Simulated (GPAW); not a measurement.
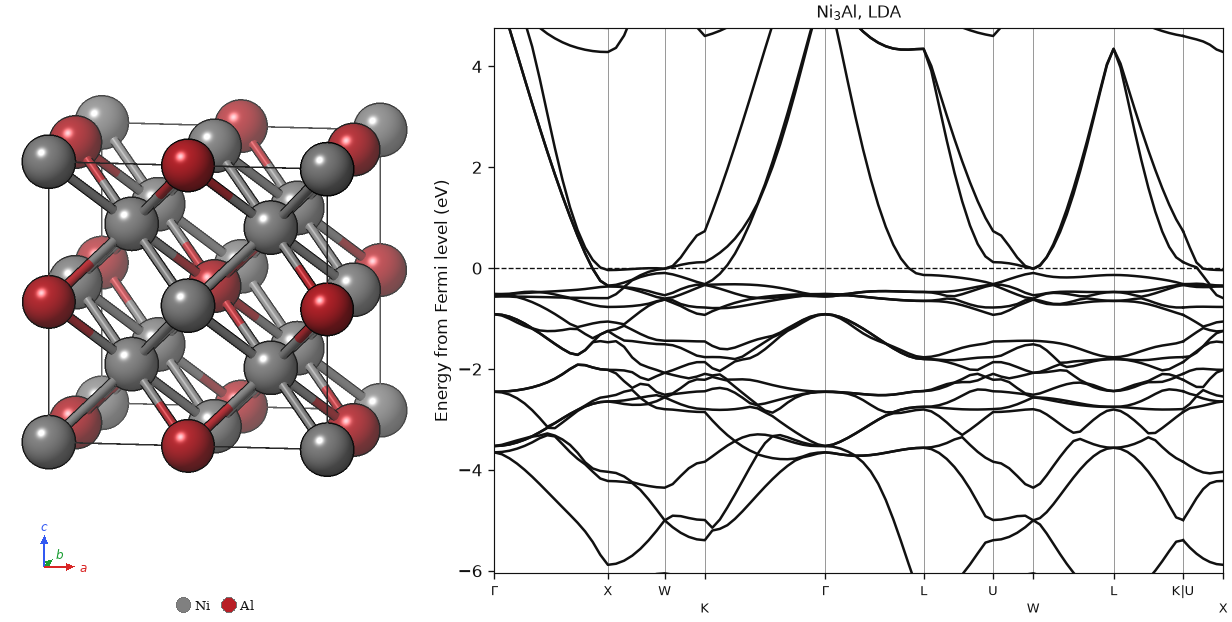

Describe the figure.

Band structure of Ni3Al, space group Fm-3m, 4 atoms in the primitive cell (cubic a = 5.604 Å), beside the structure. Computed with GPAW 26.7.0: LDA, the program's PAW data sets (release 1.2.1) made for this functional, collinear spin, ferromagnetic start that ends with little or no moment, no spin-orbit coupling, 7×7×7 k mesh, 600 eV cutoff, Fermi-Dirac smearing of 0.05 eV. Energies are counted from the Fermi level.

A metal: bands cross the Fermi level along this path. 3 bands within 1.5 eV of the Fermi level are narrower than 0.3 eV along the path; they lie between −0.8 and −0.3 eV and signal localised states.

The k mesh is thin for a metal, so its Fermi level is uncertain. The cell is at −6 GPa in this functional. The cell comes from a database of computed structures, and whether it is the stable form of this composition wasn't checked. Bands are joined in order of energy, so crossings between the computed points show as kinks or gaps.

Cost: the LDA band structure behind this (4 atoms in its input) took 2.2 min of wall time on one thread of AMD EPYC 9R45 (Zen 5). The host was shared with other jobs, which can slow a run.
